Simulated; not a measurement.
**Geometry relaxation, with input and output: ZrO$_{2}$ (part 1 of 2)**

ZrO$_{2}$ (3 atoms in the cell), computed with DFT, PBE, plane waves, PAW, no spin polarisation.

The structure derives from an entry of the Crystallography Open Database.

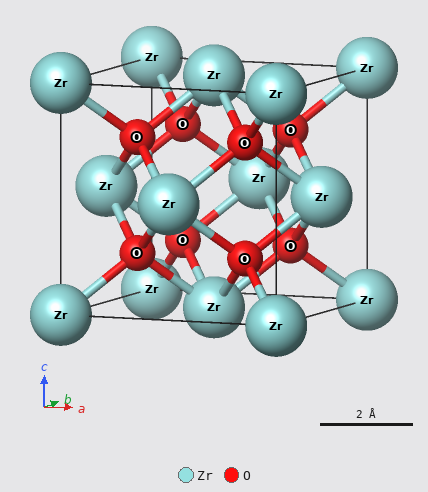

**Figure 1.** The input geometry (ball-and-stick view of the cell 4 times as large as that of the calculation, set on its symmetry axes, seen slightly off an axis). Near neighbours in the crystal (not all of them lie inside the picture): Zr has 8 O at 2.20 Å; O has 4 Zr at 2.20 Å.

## Input file
```yaml
crystal:
  lattice:
    - [0.0, 2.545, 2.545]
    - [2.545, 0.0, 2.545]
    - [2.545, 2.545, 0.0]
  atoms:
    - { symbol: Zr, position: [0.0, 0.0, 0.0] }
    - { symbol: O, position: [0.25, 0.25, 0.25] }
    - { symbol: O, position: [0.75, 0.75, 0.75] }
basis:
  ecutwfc: 420
kpoints:
  mp_grid: { grid: [4, 4, 4] }
hamiltonian:
  xc: pbe
scf:
  occupations: { method: gaussian, width: 0.02 }
output:
  forces: true
  stress: true
  eigenvalues: true
  write_density: true
  write_potential: true
  elf: true
  volumetric_format: npy
relax:
  adjacent_minimum: "off"
  f_tol: 0.005
  max_steps: 80
  cell: { stress_tol: 0.05 }
```

Hardware: 1 thread of Intel Xeon @ 2.90GHz (Ice Lake), 192 GiB of memory available, shared host.

Run as:
```bash
dft run input.yaml --threads 1 --pin off --max-ram 2560MiB --backend cpu --events-out ev --progress --plain --runs-dir out
```

## Log
```
Engine: dft, x86_64-unknown-linux-gnu
Pseudopotentials: kind: paw
Pseudopotential: Zr, paw, valence charge 12, recommended cutoff 420 eV (normal), Zr.paw
Pseudopotential: O, paw, valence charge 6, recommended cutoff 420 eV (normal), O.paw
Functional definition: PBE
  parameter kappa = 0.804
  parameter beta = 0.06672455060314922
  exchange = pbe_x(kappa = kappa, mu = beta*pi^2/3)
  correlation = pbe_c(beta = beta)
Crystal: 3 atoms, lattice volume = 32.968 Å³
Basis set: ecut = 420 eV, 645 PW (Γ), exchange–correlation on 50×50×50 points (8 copies of the dense FFT grid, shifted against one another)
Bands: 16, of which v1, the nominal top of the filled ones, is band 12 counted from 1 (11 counted from 0)
Symmetry: 48 space group operations
Space group: Fm-3m (ITA 225), of the structure as read, at distance tolerance 3.2e-5 Å
k-points: 8 of 64
Non-local potential: Zr, projectors of the file, l = 0: 3, l = 1: 2, l = 2: 2, l = 3: 2
Non-local potential: O, projectors of the file, l = 0: 2, l = 1: 2, l = 2: 1
PAW form: soft (Blöchl's): semilocal exchange-correlation on the pseudo side does not see the compensation charge
PAW one-centre angular grid: Zr, 590 points (default); XC on 64 Gauss nodes
PAW one-centre angular grid: O, 110 points (default); XC on 64 Gauss nodes
Initial density: superposition of atomic densities (neutral atoms: chi_scale 0, normalization atom), corrected by the library's trained network
Initial wavefunctions: pseudopotential atomic-orbital guess
Functional: x = pbe(κ = 0.804, μ = 0.2195149727645171), c = pbe(β = 0.06672455060314922)
SCF iter   1: F=—  HF=-5323.813486 eV  |F-HF|=—  |Δ(HF+E_count)|=         —  Δρ=2.23e-3  dr2=1.12e-3  ethr=1.77e-3  ⟨swp⟩=6.0  Hψ=600  notcnv=0
preconditioner: auto → none  [insulator: Δε(μ)=3.392 eV  Ē_g=17.280 eV  σ=0.020 eV  W_gap=1.00  n_scr=14 (ndim 8)  ℏωp=30.3 eV  f_vac=0.022  D(μ)=0.00/eV (n_scr^D=0)  ε∞_Penn≈4.1]
SCF iter   2: F=—  HF=-5323.813750 eV  |F-HF|=—  |Δ(HF+E_count)|=   2.64e-4  Δρ=1.57e-3  dr2=6.31e-4  ethr=4.66e-6  ⟨swp⟩=2.0  Hψ=319  notcnv=0
SCF iter   3: F=—  HF=-5323.813626 eV  |F-HF|=—  |Δ(HF+E_count)|=   1.24e-4  Δρ=5.89e-4  dr2=1.76e-5  ethr=2.63e-6  ⟨swp⟩=2.0  Hψ=191  notcnv=0
SCF iter   4: F=—  HF=-5323.813794 eV  |F-HF|=—  |Δ(HF+E_count)|=   1.68e-4  Δρ=1.64e-4  dr2=1.49e-6  ethr=7.33e-8  ⟨swp⟩=2.0  Hψ=213  notcnv=0
iter 5 did not close the SCF: its close was put off for the readings that it lacked (scf_convergence_deferred on its scf_iter line)
SCF iter   5: F=-5323.813801 eV  HF=-5323.813801 eV  |F-HF|=4.30e-8  |Δ(HF+E_count)|=   7.29e-6  Δρ=1.31e-5  dr2=2.10e-8  ethr=6.20e-9  ⟨swp⟩=2.0  Hψ=224  notcnv=0
SCF iter   6: F=-5323.813801 eV  HF=-5323.813801 eV  |F-HF|=1.17e-9  |Δ(HF+E_count)|=   5.09e-8  Δρ=2.54e-6  dr2=1.65e-9  ethr=8.74e-11  ⟨swp⟩=5.2  Hψ=723  notcnv=0
SCF 1 converged in 6 iterations: F = -5323.813801 eV  dr2 = 1.65e-9
  greatest PAW one-centre occupation: 0.995 electrons in one spin orbital (limit 2), on the Zr atom at site 0 (counted from 0), in its partial waves of l = 0
relax step   1: F+E_penalty+E_count = -5323.81380085 eV  Δ(F+E_penalty+E_count) = +0.000e0 eV  max|allowed force component| = 1.927e-18 eV/Å  Δτ_max = 0.0000 Å  P = +3.707 GPa  Ω = 32.968 Å³  (6 SCF iters, dr2 threshold 1.00e-7 eV, accepted)
Crystal: 3 atoms, lattice volume = 33.548 Å³
Initial density: handed on by an earlier stage of this run
Initial wavefunctions: those handed on with the density
iter 1 solved again at ethr=9.85e-6 eV; its pass at ethr=3.10e-3 eV (dr2=2.36e-3 eV) is discarded
SCF iter   1: F=—  HF=-5323.817049 eV  |F-HF|=—  |Δ(HF+E_count)|=         —  Δρ=2.84e-3  dr2=2.25e-3  ethr=9.85e-6  ⟨swp⟩=1.4  Hψ=785  notcnv=0
preconditioner: auto → none  [insulator: Δε(μ)=3.286 eV  Ē_g=17.131 eV  σ=0.020 eV  W_gap=1.00  n_scr=14 (ndim 8)  ℏωp=30.1 eV  f_vac=0.028  D(μ)=0.00/eV (n_scr^D=0)  ε∞_Penn≈4.1]
SCF iter   2: F=—  HF=-5323.816734 eV  |F-HF|=—  |Δ(HF+E_count)|=   3.15e-4  Δρ=1.75e-3  dr2=9.25e-4  ethr=9.36e-6  ⟨swp⟩=2.0  Hψ=224  notcnv=0
SCF iter   3: F=—  HF=-5323.816522 eV  |F-HF|=—  |Δ(HF+E_count)|=   2.12e-4  Δρ=4.31e-4  dr2=6.36e-5  ethr=3.85e-6  ⟨swp⟩=2.0  Hψ=207  notcnv=0
SCF iter   4: F=—  HF=-5323.816630 eV  |F-HF|=—  |Δ(HF+E_count)|=   1.08e-4  Δρ=1.22e-4  dr2=4.12e-6  ethr=2.65e-7  ⟨swp⟩=2.0  Hψ=173  notcnv=0
SCF iter   5: F=-5323.816633 eV  HF=-5323.816633 eV  |F-HF|=5.46e-8  |Δ(HF+E_count)|=   2.98e-6  Δρ=1.38e-5  dr2=3.72e-8  ethr=1.25e-9  ⟨swp⟩=6.4  Hψ=815  notcnv=0
SCF 2 converged in 5 iterations: F = -5323.816633 eV  dr2 = 3.72e-8
relax step   2: F+E_penalty+E_count = -5323.81663340 eV  Δ(F+E_penalty+E_count) = -2.833e-3 eV  max|allowed force component| = 1.253e-17 eV/Å  Δτ_max = 0.0000 Å  P = -0.675 GPa  Ω = 33.548 Å³  energy of the carried Pulay correction = -2.545e-3 eV  (5 SCF iters, dr2 threshold 3.00e-7 eV, accepted)
Crystal: 3 atoms, lattice volume = 33.457 Å³
iter 1 solved again at ethr=2.61e-7 eV; its pass at ethr=3.10e-3 eV (dr2=6.27e-5 eV) is discarded
SCF iter   1: F=—  HF=-5323.817128 eV  |F-HF|=—  |Δ(HF+E_count)|=         —  Δρ=4.32e-4  dr2=5.07e-5  ethr=2.61e-7  ⟨swp⟩=2.5  Hψ=765  notcnv=0
preconditioner: auto → none  [insulator: Δε(μ)=3.322 eV  Ē_g=17.160 eV  σ=0.020 eV  W_gap=1.00  n_scr=14 (ndim 8)  ℏωp=30.1 eV  f_vac=0.025  D(μ)=0.00/eV (n_scr^D=0)  ε∞_Penn≈4.1]
SCF iter   2: F=—  HF=-5323.817228 eV  |F-HF|=—  |Δ(HF+E_count)|=   1.01e-4  Δρ=2.56e-4  dr2=1.99e-5  ethr=2.11e-7  ⟨swp⟩=2.0  Hψ=192  notcnv=0
SCF iter   3: F=—  HF=-5323.817224 eV  |F-HF|=—  |Δ(HF+E_count)|=   4.65e-6  Δρ=6.49e-5  dr2=1.39e-6  ethr=8.29e-8  ⟨swp⟩=2.0  Hψ=179  notcnv=0
SCF iter   4: F=-5323.817224 eV  HF=-5323.817224 eV  |F-HF|=3.68e-8  |Δ(HF+E_count)|=   9.09e-9  Δρ=1.81e-5  dr2=8.75e-8  ethr=1.25e-9  ⟨swp⟩=8.9  Hψ=897  notcnv=0
SCF 3 converged in 4 iterations: F = -5323.817224 eV  dr2 = 8.75e-8
relax step   3: F+E_penalty+E_count = -5323.81722369 eV  Δ(F+E_penalty+E_count) = -5.903e-4 eV  max|allowed force component| = 6.168e-18 eV/Å  Δτ_max = 0.0000 Å  P = -0.013 GPa  Ω = 33.457 Å³  energy of the carried Pulay correction = -2.150e-3 eV  (4 SCF iters, dr2 threshold 3.00e-7 eV, accepted)
Initial wavefunctions: pseudopotential atomic-orbital guess (no wavefunctions were taken with the density)
iter 1 solved again at ethr=3.06e-8 eV; its pass at ethr=3.10e-3 eV (dr2=7.34e-6 eV) is discarded
SCF iter   1: F=—  HF=-5323.819019 eV  |F-HF|=—  |Δ(HF+E_count)|=         —  Δρ=1.84e-4  dr2=1.05e-6  ethr=3.06e-8  ⟨swp⟩=3.4  Hψ=993  notcnv=0
preconditioner: auto → none  [insulator: Δε(μ)=3.319 eV  Ē_g=17.159 eV  σ=0.020 eV  W_gap=1.00  n_scr=14 (ndim 8)  ℏωp=30.1 eV  f_vac=0.025  D(μ)=0.00/eV (n_scr^D=0)  ε∞_Penn≈4.1]
SCF iter   2: F=—  HF=-5323.819185 eV  |F-HF|=—  |Δ(HF+E_count)|=   1.66e-4  Δρ=9.11e-5  dr2=4.16e-7  ethr=4.39e-9  ⟨swp⟩=2.0  Hψ=197  notcnv=0
SCF iter   3: F=—  HF=-5323.819199 eV  |F-HF|=—  |Δ(HF+E_count)|=   1.41e-5  Δρ=4.72e-5  dr2=1.60e-7  ethr=1.73e-9  ⟨swp⟩=2.0  Hψ=180  notcnv=0
SCF iter   4: F=—  HF=-5323.819203 eV  |F-HF|=—  |Δ(HF+E_count)|=   4.12e-6  Δρ=6.15e-6  dr2=3.19e-9  ethr=6.67e-10  ⟨swp⟩=2.0  Hψ=191  notcnv=0
SCF iter   5: F=—  HF=-5323.819203 eV  |F-HF|=—  |Δ(HF+E_count)|=   4.55e-8  Δρ=8.07e-7  dr2=1.06e-10  ethr=1.33e-11  ⟨swp⟩=2.0  Hψ=172  notcnv=0
SCF iter   6: F=-5323.819203 eV  HF=-5323.819203 eV  |F-HF|=9.09e-13  |Δ(HF+E_count)|=  1.45e-10  Δρ=8.09e-8  dr2=1.13e-12  ethr=1.00e-12  ⟨swp⟩=5.5  Hψ=547  notcnv=0
SCF 4 converged in 6 iterations: F = -5323.819203 eV  dr2 = 1.13e-12
relax step   4: F+E_penalty+E_count = -5323.81920336 eV  Δ(F+E_penalty+E_count) = -1.980e-3 eV  max|allowed force component| = 8.481e-18 eV/Å  Δτ_max = 0.0000 Å  P = +0.104 GPa  Ω = 33.457 Å³  stress off target by 1.04e-1 GPa  SCF on the basis re-selected at this cell (its energy is not comparable with the rows above)  (6 SCF iters)
basis re-selected at this cell: Δ(F+E_penalty+E_count) = -1.980e-3 eV, ΔP = +0.118 GPa vs the last step (what re-selecting the basis moved, of the pressure what is left beyond the Pulay correction that the steps carried, after the strain that the cell walked since its last selection, with what the two solves' SCF thresholds leave and, on support functions, any second-order correction that the steps lacked; it is no measure of the basis error at this ecutwfc). This SCF's stress stands 1.04e-1 GPa from its target on what of the cell is left free (relax.cell.stress_tol is 5.00e-2 GPa) and its largest allowed force component is 8.48e-18 eV/Å (relax.f_tol is 5.00e-3 eV/Å): not within both, so this SCF does not close the relaxation
Crystal: 3 atoms, lattice volume = 33.472 Å³
iter 1 solved again at ethr=7.38e-9 eV; its pass at ethr=3.10e-3 eV (dr2=1.77e-6 eV) is discarded
SCF iter   1: F=—  HF=-5323.819036 eV  |F-HF|=—  |Δ(HF+E_count)|=         —  Δρ=7.16e-5  dr2=1.43e-6  ethr=7.38e-9  ⟨swp⟩=2.2  Hψ=758  notcnv=0
preconditioner: auto → none  [insulator: Δε(μ)=3.316 eV  Ē_g=17.156 eV  σ=0.020 eV  W_gap=1.00  n_scr=14 (ndim 8)  ℏωp=30.1 eV  f_vac=0.025  D(μ)=0.00/eV (n_scr^D=0)  ε∞_Penn≈4.1]
SCF iter   2: F=—  HF=-5323.819145 eV  |F-HF|=—  |Δ(HF+E_count)|=   1.10e-4  Δρ=4.92e-5  dr2=7.37e-7  ethr=5.94e-9  ⟨swp⟩=2.0  Hψ=192  notcnv=0
SCF iter   3: F=—  HF=-5323.819145 eV  |F-HF|=—  |Δ(HF+E_count)|=   1.74e-7  Δρ=9.96e-6  dr2=3.50e-8  ethr=3.07e-9  ⟨swp⟩=2.0  Hψ=179  notcnv=0
SCF iter   4: F=-5323.819145 eV  HF=-5323.819145 eV  |F-HF|=7.55e-10  |Δ(HF+E_count)|=   3.97e-9  Δρ=2.87e-6  dr2=2.44e-9  ethr=1.14e-10  ⟨swp⟩=6.8  Hψ=654  notcnv=0
SCF 5 converged in 4 iterations: F = -5323.819145 eV  dr2 = 2.44e-9
relax step   5: F+E_penalty+E_count = -5323.81914508 eV  Δ(F+E_penalty+E_count) = +5.828e-5 eV  max|allowed force component| = 1.243e-17 eV/Å  Δτ_max = 0.0000 Å  P = +0.002 GPa  Ω = 33.472 Å³  energy of the carried Pulay correction = -6.301e-5 eV  (4 SCF iters, dr2 threshold 2.73e-8 eV, accepted)
iter 1 solved again at ethr=3.09e-8 eV; its pass at ethr=3.10e-3 eV (dr2=7.41e-6 eV) is discarded
SCF iter   1: F=—  HF=-5323.819034 eV  |F-HF|=—  |Δ(HF+E_count)|=         —  Δρ=7.09e-6  dr2=1.40e-8  ethr=3.09e-8  ⟨swp⟩=3.4  Hψ=993  notcnv=0
preconditioner: auto → none  [insulator: Δε(μ)=3.317 eV  Ē_g=17.156 eV  σ=0.020 eV  W_gap=1.00  n_scr=14 (ndim 8)  ℏωp=30.1 eV  f_vac=0.025  D(μ)=0.00/eV (n_scr^D=0)  ε∞_Penn≈4.1]
SCF iter   2: F=—  HF=-5323.819145 eV  |F-HF|=—  |Δ(HF+E_count)|=   1.11e-4  Δρ=9.58e-6  dr2=2.65e-8  ethr=5.85e-11  ⟨swp⟩=3.2  Hψ=292  notcnv=0
SCF iter   3: F=—  HF=-5323.819145 eV  |F-HF|=—  |Δ(HF+E_count)|=   5.77e-9  Δρ=2.81e-6  dr2=1.75e-9  ethr=5.85e-11  ⟨swp⟩=2.0  Hψ=175  notcnv=0
SCF iter   4: F=—  HF=-5323.819145 eV  |F-HF|=—  |Δ(HF+E_count)|=  4.64e-10  Δρ=5.22e-7  dr2=1.08e-10  ethr=7.29e-12  ⟨swp⟩=2.5  Hψ=212  notcnv=0
SCF iter   5: F=—  HF=-5323.819145 eV  |F-HF|=—  |Δ(HF+E_count)|=  5.46e-12  Δρ=3.44e-7  dr2=3.06e-11  ethr=1.00e-12  ⟨swp⟩=5.2  Hψ=543  notcnv=0
SCF iter   6: F=-5323.819145 eV  HF=-5323.819145 eV  |F-HF|=3.64e-12  |Δ(HF+E_count)|=  9.09e-13  Δρ=1.83e-7  dr2=7.81e-12  ethr=1.00e-12  ⟨swp⟩=4.9  Hψ=478  notcnv=0
SCF 6 converged in 6 iterations: F = -5323.819145 eV  dr2 = 7.81e-12
relax step   6: F+E_penalty+E_count = -5323.81914508 eV  Δ(F+E_penalty+E_count) = -6.066e-10 eV  max|allowed force component| = 7.806e-18 eV/Å  Δτ_max = 0.0000 Å  P = +0.003 GPa  Ω = 33.472 Å³  stress off target by 3.23e-3 GPa  SCF on the basis re-selected at this cell (its energy is not comparable with the rows above)  (6 SCF iters)
```

Run time: the PBE cell relaxation behind this (3 atoms in its input) needed 4.1 s of wall time on one thread of Intel Xeon Platinum 8375C (Ice Lake). The machine was shared, and the program was a development build.
